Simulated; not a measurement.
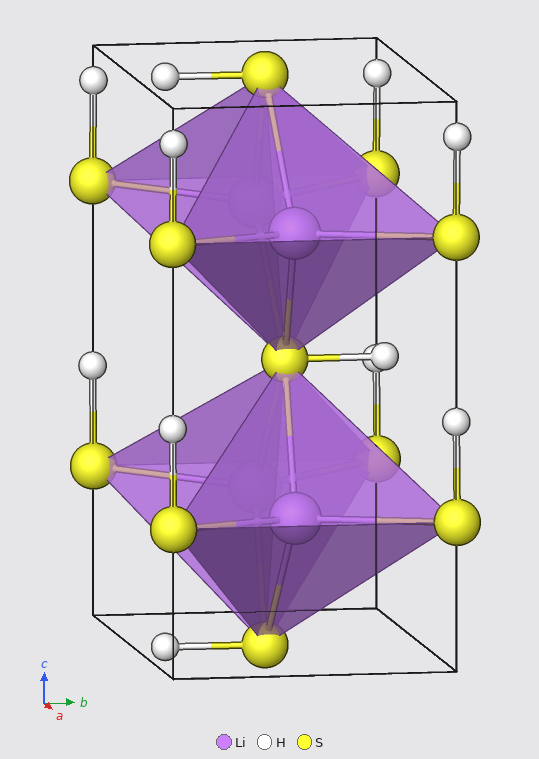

Shown here is a polyhedral view of the crystal, taken slightly off an axis. The conventional unit cell is outlined; an atom on or near a face, edge or corner is repeated at each equivalent position.

The composition is LiHS.

Question: What does the coordination shell of H look like?

Answer: One S.

Question: What does the coordination shell of Li look like?

Answer: Four S in a distorted tetrahedral arrangement.

Question: What kind of network do the bonds form?

Answer: With all bonds counted the structure is a three-dimensional framework. Leaving out the bonds to Li, what remains is separate HS groups.

Question: Describe the polyhedral units and how they are joined.

Answer: The polyhedra are LiS4 tetrahedra; they share corners and edges.

The structure was taken from a structure as deposited in the Crystallography Open Database. The structure drawn was relaxed with DFT PBEsol, scalar-relativistic, plane waves, PAW.

The PBEsol cell relaxation behind this (12 atoms in its input) took 90 s of wall time on one thread of Arm Neoverse V2, with a peak memory of 0.47 GiB. The host was shared with other jobs. The program was a development build.
